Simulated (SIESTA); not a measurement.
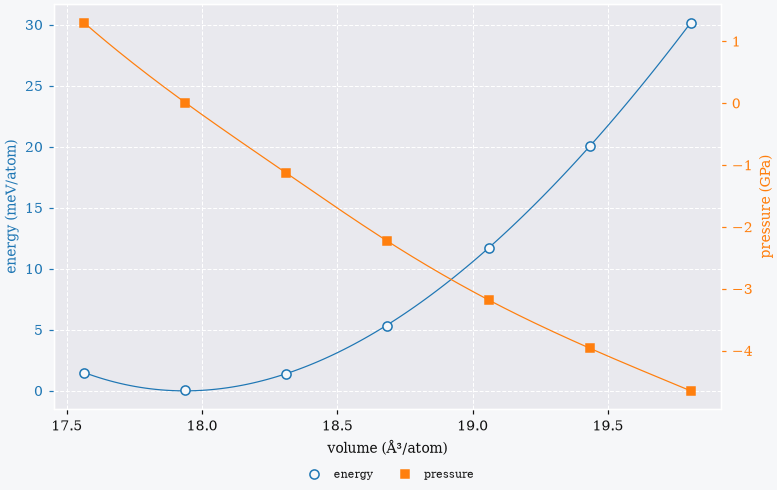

**Figure.** Energy and pressure against volume for Ga, space group Cmcm (No. 63).

A third-order Birch–Murnaghan fit gives V0 = 17.94 Å³/atom, B0 = 60 GPa and B′ = 4.8. The energy is 1.48 meV/atom at volume 17.56 Å³/atom and 30.12 meV/atom at 19.81 Å³/atom; the lowest computed point is at volume 17.94 Å³/atom (0.07 meV/atom), and no other minimum shows. The pressure falls from 1.30 GPa at volume 17.56 Å³/atom to −4.65 GPa at 19.81 Å³/atom, and changes sign near 17.94 Å³/atom.

How it was computed, with SIESTA 5.4.2: DFT in numerical atomic orbitals with pseudopotentials, no spin polarisation; energies at scaled volumes of the given cell, shape and fractions fixed, counted from the fit's minimum, third-order Birch-Murnaghan fit. Level: PBEsol.

| setting | value |
| --- | --- |
| k mesh | 10×10×8 |
| occupations | Fermi–Dirac |
| smearing width | 0.05 eV |
| potentials | PseudoDojo 0.4 standard, converted to PSML, two zetas on semicore shells |
| program settings | basis DZP, mesh cutoff 800 Ry |

Cell as given: a = 4.316 Å, b = 4.316 Å, c = 3.170 Å, α = 90.00°, β = 90.00°, γ = 140.74°; 2 atoms.

Limits of the calculation: mulliken charges mean little with such far-reaching orbitals; the atomic fractions, and in a volume scan the shape, are frozen while scaling, which makes layered, chain and framework solids too stiff.

Wall-clock times with 2 atoms in the input, where recorded: PBEsol single point (6 runs), 5 to 5.7 min each; PBEsol equation of state, 38 min. They ran on one thread of Arm Neoverse V2. Each time covers all that its run computed. The hosts were shared, so the times are rough.
